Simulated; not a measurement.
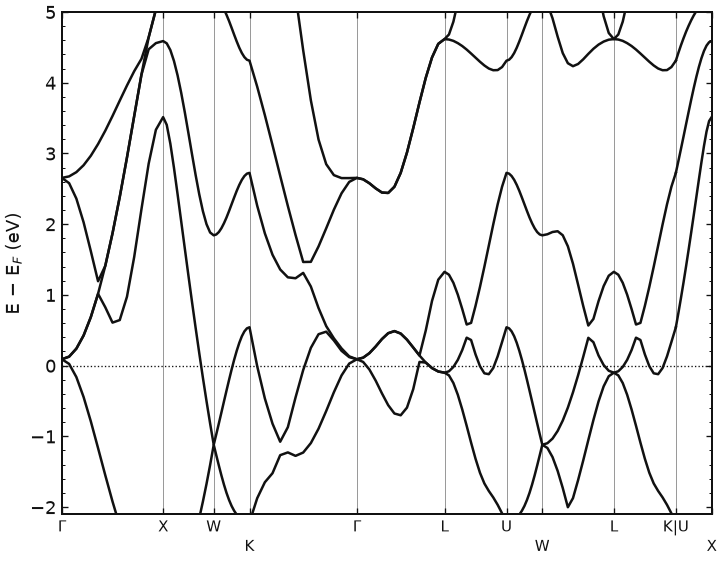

Band structure. Energies are counted from the Fermi level.

### Which system does the plot belong to?
A. AlGa$_{3}$P$_{4}$ (ordered alloy on zincblende lattice), space group R3m (No. 160), 8 atoms in the primitive cell, relaxed with r2SCAN (a = 3.860 Å, c = 37.815 Å (hexagonal axes)); PBE
B. Ge, space group Cmcm, close to P6_3/mmc, 2 atoms in the primitive cell (a = 2.99 Å, b = 2.99 Å, c = 4.73 Å, α = 90.00°, β = 90.00°, γ = 120.33°); PBEsol
C. fcc Nb, space group Fm-3m, 1 atom in the primitive cell (cubic a = 4.230 Å); PBEsol

C. A metal: bands cross the Fermi level along this path. A face-centred cubic lattice: the path Γ–X–W–K–Γ–L–U–W–L–K|U–X runs through the special points of its Brillouin zone.

Level of theory: PBEsol, built-in PAW, no spin polarisation, no spin-orbit coupling, 11×11×11 k mesh, 420 eV cutoff, Fermi-Dirac smearing of 0.05 eV.

The PAW data sets were made with another functional. The cell is at −7 GPa in this functional. This isn't the form of Nb at room conditions, which is bcc. Bands are joined in order of energy, so crossings between the computed points show as kinks or gaps.

Timing: 3 timed runs behind this needed 1.3 to 5.5 s of wall time each, on 2 to 4 threads of various AMD EPYC and Arm Neoverse processors. Among them: PBEsol band structure, 1.3 s on 2 threads; PBE band structure (8 atoms), 5.5 s on 4 threads. This isn't a like-for-like benchmark. The hosts were shared with other jobs. The program was a development build.
